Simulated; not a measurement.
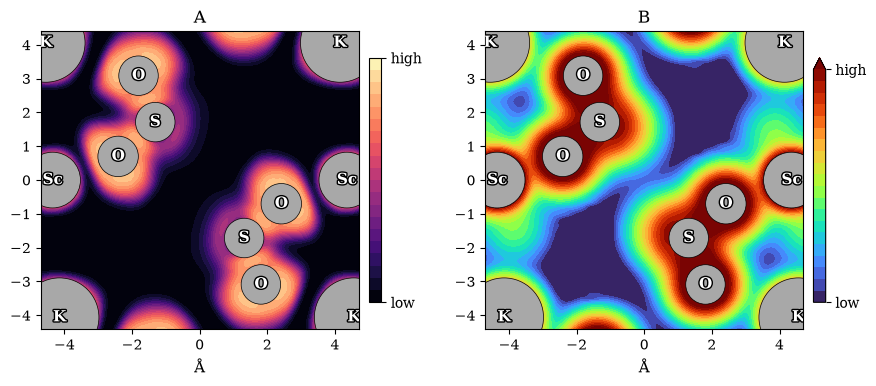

KScS2O8: 2 fields on the (010) plane of the conventional cell, with unlabelled colour scales. Grey discs cover the atomic cores.

Space group C2/m; a structure from a database of computed crystals, not necessarily the ambient phase; started from the database_12 prototype, which need not be the ambient phase.

These are results of an electronic-structure code, DFT PBE, scalar-relativistic, plane waves, PAW, not measurements.

Match the panels to the quantities (electron localisation function and valence pseudo-density).

Panel A: electron localisation function. Panel B: valence pseudo-density. From the grid: S–O (1.46 Å): ρ is about 2.3 e/Å³ halfway; the ELF peaks at about 0.80 between the atoms: a polar covalent bond. Sc–O (2.06 Å): ρ at the midpoint is about 0.5 e/Å³; the ELF peaks at about 0.85 in the valence shell of O, 0.6 Å from its nucleus, and drops to about 0.10 between the two atoms; no shared electron pair shows on this line.

Run time: the PBE cell relaxation behind this (12 atoms in its input) needed 8.8 min of wall time on one thread of Arm Neoverse V1, with a peak memory of 0.66 GiB. The host was shared, so the time is rough. The program was a development build.
